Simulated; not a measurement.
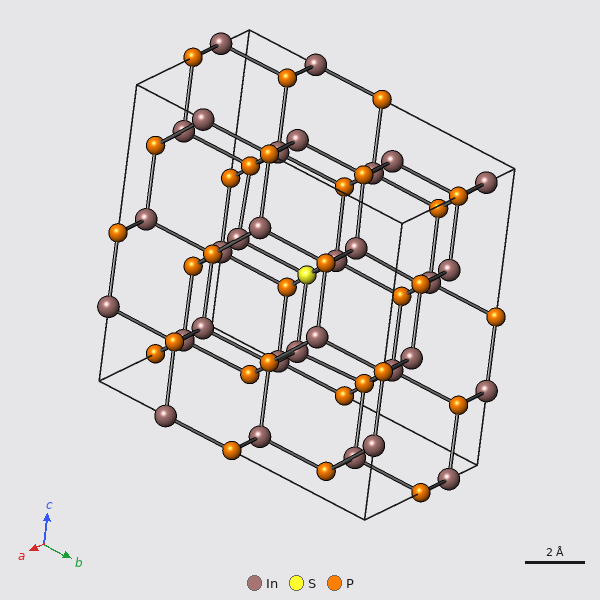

The structure above is drawn in ball-and-stick style and viewed slightly off an axis. The supercell is drawn as a box. The host is InP, in a cell of 32 sites, and the cell carries a charge of +1.

Name the defect and give its surroundings.

Sulfur on a phosphorus site (a substitutional impurity). It is bonded to four In in a tetrahedral arrangement at about 2.7 Å.

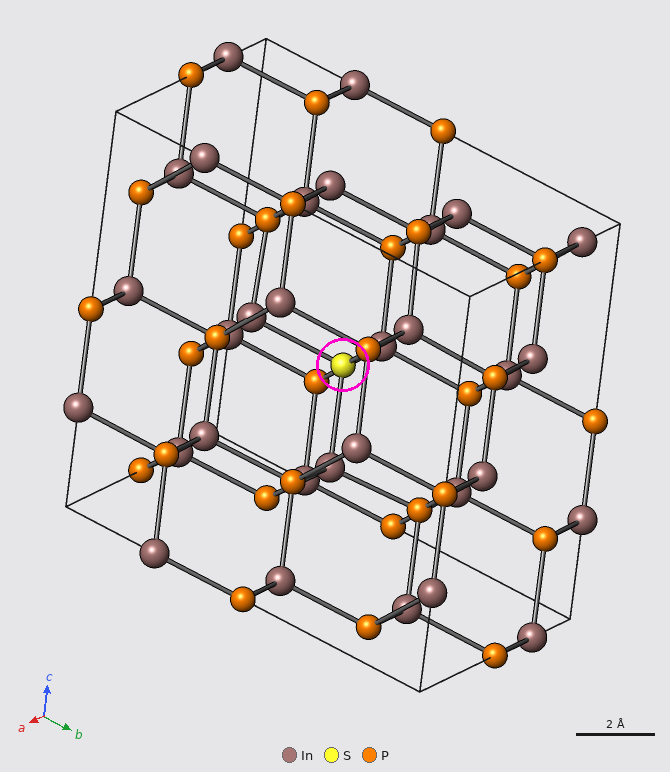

The same cell with a ring at the defect's site.

The atoms were relaxed in the host's cell with the program, DFT PBE, scalar-relativistic, plane waves, PAW.

Run time: the PBE relaxation behind this needed 19 s of wall time on 4 threads of Intel Xeon 6975P-C (Granite Rapids). Shared machine; development build.
